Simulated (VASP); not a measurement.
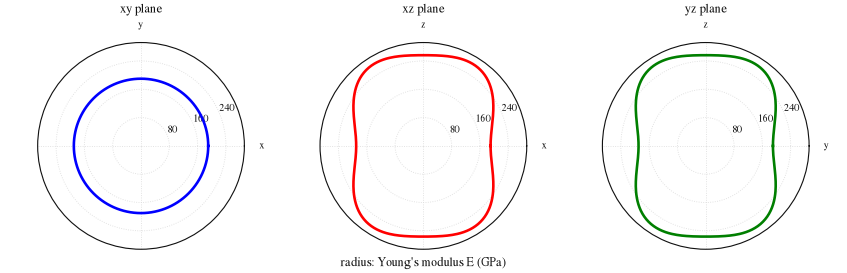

Plotted: Young's modulus as a function of direction in the xy, xz and yz planes.

Calculation (VASP 6.6.1): plane-wave DFT, no spin polarisation; elastic constants in Voigt order on the axes of the given cell. Level: PBE.

### For which of these solids was it computed?
A. GaP, F-43m (No. 216), 20.9 Å³/atom
B. TiB₂, P6/mmm (No. 191), 8.6 Å³/atom
C. Si, P6/mmm (No. 191), 15.0 Å³/atom

C, Si: E along x, y, z: 190, 190, 256 GPa. The others give: TiB₂, E along x, y, z: 642, 642, 435 GPa; GaP, E along x, y, z: 94.7, 94.7, 94.7 GPa.

Run times: 3 timed runs behind this (PBE elastic-constant) needed 50 s to 7 min of wall time each, on one MPI rank of various Intel Xeon processors. The hosts were shared, so the times are rough.
